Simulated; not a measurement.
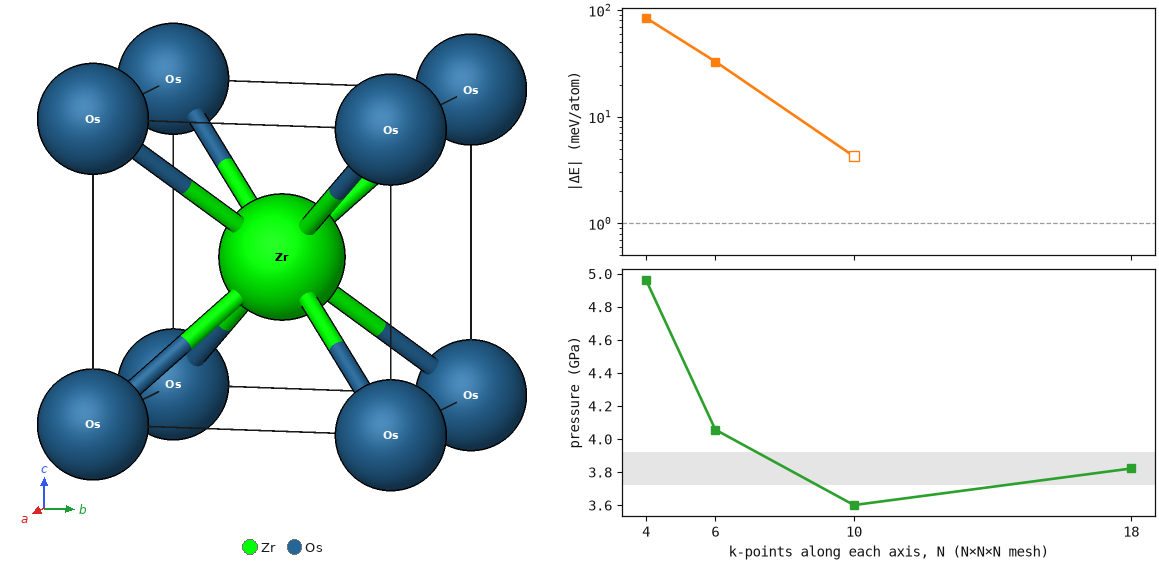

Beside the plot: the structure.

One cell, run at 4 values of the k-point mesh.
System: ZrOs (Pm-3m, 2 atoms in the cell).
Method: DFT, PBE, PAW with the program's default frozen-core files, scalar-relativistic; cutoff 420 eV, Fermi–Dirac smearing of 0.05 eV.
ΔE is the free energy less its value at the densest setting, 18×18×18.
Dashed lines or grey bands mark the tolerance: 1 meV/atom and 0.1 GPa.
On logarithmic panels, open markers lie below the reference value and filled ones above.

### From which setting is the free energy converged to 1 meV/atom?

The free energy at the last setting but one, 10×10×10, is still more than 1 meV/atom from the densest setting's value, so the scan doesn't show it converged. It is off by 84 meV/atom at 4×4×4, 33 meV/atom at 6×6×6 and 4.2 meV/atom at 10×10×10.

### And the pressure, to 0.1 GPa?

The pressure at the last setting but one, 10×10×10, is still more than 0.1 GPa from the densest setting's value, so the scan doesn't show it converged. It is 4.96 GPa at 4×4×4, 4.06 GPa at 6×6×6, 3.60 GPa at 10×10×10 and 3.82 GPa at 18×18×18.

Run times: 4 timed runs behind this (inputs of 2 atoms) took 2.9 to 8.5 s of wall time each, on one thread (processor not recorded). The program was a development build.
